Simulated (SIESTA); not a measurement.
## Energy of NbC along an even scaling of the cell

System: NbC (Fm-3m, 2 atoms in the cell).
Method: Kohn-Sham DFT of a periodic cell, LDA, PseudoDojo 0.4 standard, converted to PSML, no spin polarisation (SIESTA 5.4.2).

The 7 runs differ only in the geometry, by an even scaling of the cell at fixed fractional positions. The structure derives from an entry of the Crystallography Open Database.

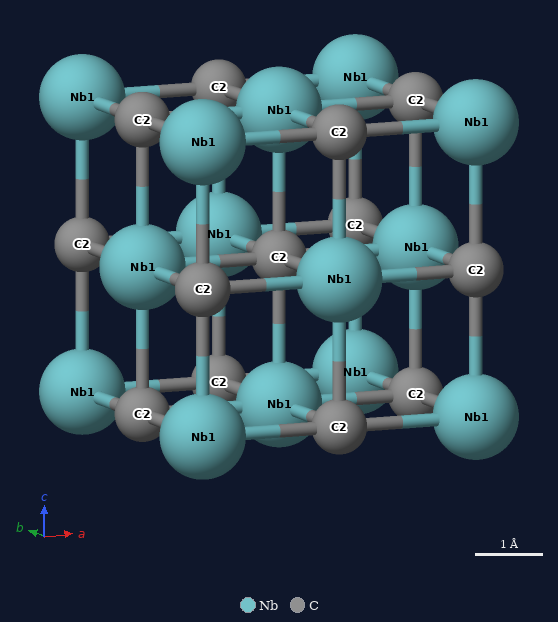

Figure 1. The structure of run 4 (ball-and-stick view of the cell 4 times as large as that of the calculation, set on its symmetry axes, seen slightly off an axis; atoms are numbered from 1 in the order of the input).

### Input of run 4
```
SystemName                      Niobocarbide
SystemLabel                     NbC
NumberOfSpecies                 2
NumberOfAtoms                   2
%block ChemicalSpeciesLabel
  1  41 Nb
  2   6 C
%endblock ChemicalSpeciesLabel

LatticeConstant                 1.0 Ang
%block LatticeVectors
     0.0000000000     2.2345500000     2.2345500000
     2.2345500000     0.0000000000     2.2345500000
     2.2345500000     2.2345500000     0.0000000000
%endblock LatticeVectors
AtomicCoordinatesFormat         Fractional
%block AtomicCoordinatesAndAtomicSpecies
     0.0000000000     0.0000000000     0.0000000000  1  Nb
     0.5000000000     0.5000000000     0.5000000000  2  C
%endblock AtomicCoordinatesAndAtomicSpecies

%block kgrid.MonkhorstPack
   10   0   0  0.0
    0  10   0  0.0
    0   0  10  0.0
%endblock kgrid.MonkhorstPack
XC.Functional                   LDA
XC.Authors                      PW92
PAO.BasisSize                   DZP
PAO.EnergyShift                 0.003 Ry
Mesh.Cutoff                     800 Ry
OccupationFunction              FD
ElectronicTemperature           0.05 eV
MaxSCFIterations                120
SCF.MustConverge                false
SCF.Mixer.Method                Pulay
SCF.Mixer.Weight                0.25
SCF.Mixer.History               8
SCF.DM.Tolerance                5.0e-05
SCF.H.Tolerance                 1.0e-03 eV
WriteForces                     true
Charge.Mulliken                 end
%block PAO.Basis
  Nb 5
  n=4 0 2
    3.366 0.000
  n=5 0 2
    9.041 0.000
  n=4 1 2
    3.905 0.000
  n=5 1 1
    9.041
  n=4 2 2
    7.312 0.000
%endblock PAO.Basis
```

Command:
```bash
siesta < NbC.fdf > NbC.out 2>&1
```

Lattice vectors (Å) and fractional positions of run 4:
```
   0.000000    2.234550    2.234550
   2.234550    0.000000    2.234550
   2.234550    2.234550    0.000000
Nb  0.000000  0.000000  0.000000
C   0.500000  0.500000  0.500000
```

Run 6 differs from it as follows:
```diff
-     0.0000000000     2.2345500000     2.2345500000
-     2.2345500000     0.0000000000     2.2345500000
-     2.2345500000     2.2345500000     0.0000000000
+     0.0000000000     2.2639553458     2.2639553458
+     2.2639553458     0.0000000000     2.2639553458
+     2.2639553458     2.2639553458     0.0000000000
```

### Results, with one run withheld

```tsv
run	volume per atom (Å³)	free energy per atom, from the lowest run given (meV)	pressure (GPa)
1	10.488	26.59	17.33
2	10.711	8.09	9.42
3	10.934	0.00	2.35
4	11.158	1.37	−4.16
5	11.381	11.30	−10.01
6	11.604	?	?
7	11.827	53.66	−20.04
```

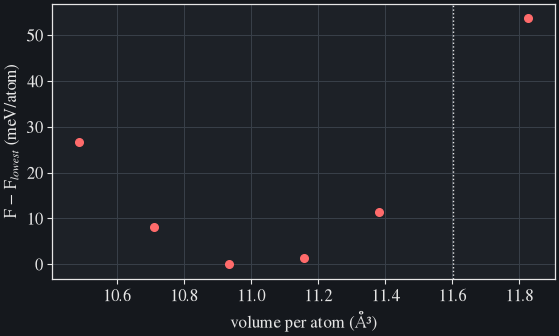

Figure 2. Free energy per atom of the runs given; the dotted line marks run 6.

Estimate the energy of run 6 from the others.

A cubic polynomial in V^(−2/3) (the Birch–Murnaghan form), fitted to the 6 runs given, misses them by under 0.01 meV per atom. With x = V^(−2/3) − 0.20134 Å⁻², it reads F = −0.25406 − 857.28 x + 6.1234e+05 x² − 1.9399e+05 x³ (meV per atom). At run 6 it gives 28.97 meV per atom, and the run itself gives 28.99. The slope of the fit gives a pressure −dF/dV of −15.30 GPa there, and the run prints −15.27 GPa. The fit has its minimum at 11.011 Å³ per atom, where V d²F/dV² gives 323 GPa: the bulk modulus at this level, since symmetry fixes the shape and the positions.

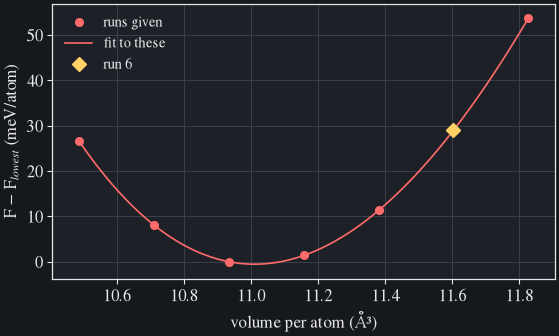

Figure 3. The fit and the withheld run.

### Some lines of the output (run 6)
```
[...]
outcell: Cell volume (Ang**3)        :     23.2078
stepf: Fermi-Dirac step function
siesta: Etot    =     -1851.751601
siesta: FreeEng =     -1851.756279
        iscf     Eharris(eV)        E_KS(eV)     FreeEng(eV)     dDmax    Ef(eV) dHmax(eV)
siesta: E_KS(eV) =            -1861.3111
siesta: E_KS - E_eggbox =     -1861.3111
siesta: Etot    =     -1861.311068
siesta: FreeEng =     -1861.314905
siesta:         Fermi =      -5.420244
siesta: Cell volume =         23.207778 Ang**3
    Orbital volume contribution        =           2.410736 eV
```

Notes: Points of doubt noted for this run: mulliken charges of long orbitals. With a small basis of atomic orbitals these values can differ much from converged plane-wave results.

Cost: 7 timed runs behind this (LDA single point; inputs of 2 atoms) took 1.7 to 1.8 min of wall time each (median 1.7 min), on one thread of Arm Neoverse V1. The hosts were shared, so the times are rough.
